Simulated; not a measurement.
```
Ti Al
1.0
    -2.82200    0.00000    0.00000
     0.00000    0.00000   -4.07684
     0.00000   -2.75625    0.00000
Ti Al
1 1
Direct
  0.00000 0.00000 0.97315
  0.50000 0.50000 0.54763
```

Space group Pmm2; changed on purpose from its base cell (mode 5 frozen in at -0.134 Å, normal strain along y -0.0233); not relaxed (largest force 0.9 eV/Å); computed pressure about 4 GPa in this cell; computed without spin polarisation.

Level of theory: DFT PBE, scalar-relativistic, plane waves, PAW.

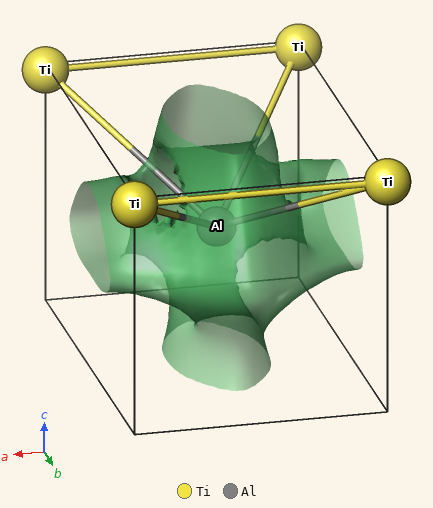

TiAl. Isosurface of the ELF at 0.6 (green), seen at an oblique angle. Core shells and regions of very low density are left out. Sticks mark near contacts.

In a PAW calculation such maps are meaningful between the atoms, not at the nuclei.

Describe the localisation domains.

The ELF exceeds this value in sheets that run through the cell in two directions, counted in one cell of 2 atoms. Any copies at cell faces, edges or corners count once.

Values along some short contacts:
Ti–Al (2.74 Å): the ELF is about 0.35 at the midpoint. Al–Al (2.76 Å): the ELF peaks at about 0.70 between the atoms.

Does the calculation give a band gap?

It is gapless in this calculation (a metal or semimetal).

Timing: the PBE single point behind this (2 atoms in its input) took 8.9 s (wall time) on one thread of AMD EPYC 9R45 (Zen 5), with a peak memory of 0.68 GiB. The command was `dft run input.yaml --threads 1 --pin off --max-ram 2048MiB --backend cpu --events-out ev --progress --plain --runs-dir out`. The host was shared, and the program was a development build.
